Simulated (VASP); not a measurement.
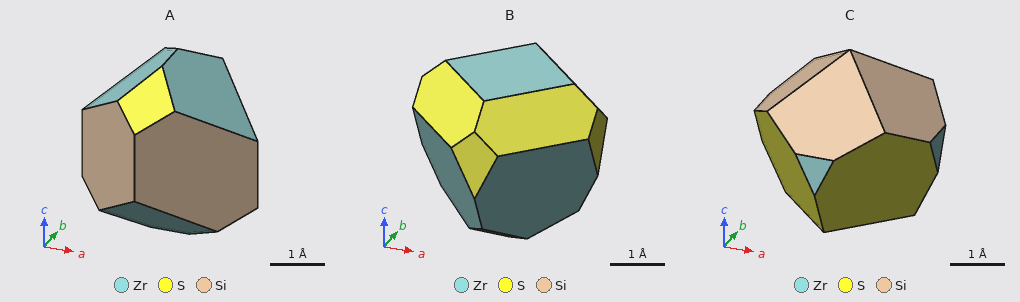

Computed Voronoi cells of the 3 sites of this structure, drawn to one scale and in one orientation; each face has the colour of the neighbour behind it.

ZrSiS, space group P4/nmm:1 (No. 129), a = 3.544 Å, b = 3.544 Å, c = 8.055 Å, α = 90.00°, β = 90.00°, γ = 90.00°

| site | Wyckoff | x | y | z |
| --- | --- | --- | --- | --- |
| Zr | 2c | 0.5000 | 0.0000 | 0.7275 |
| S | 2c | 0.5000 | 0.0000 | 0.3780 |
| Si | 2a | 0.5000 | 0.5000 | 0.0000 |

Origin: an entry of the Crystallography Open Database, as set up for an electronic-structure calculation.

### Which cell belongs to which site?

A is Si (12 faces above 1 % of the solid angle, 15.9 Å³, facing Si 57 %, Zr 35 %, S 9 %); B is S (17 faces above 1 % of the solid angle, 18.5 Å³, mostly facing Zr); C is Zr (9 faces above 1 % of the solid angle, 16.2 Å³, mostly facing S).

Cost: the PBE single point behind this (6 atoms in its input) took 84 s of wall time on one MPI rank of Intel Xeon Platinum 8559C (Emerald Rapids). Launch command: `mpirun -np 1 vasp_std > vasp.out`. The host was shared, so the time is rough.
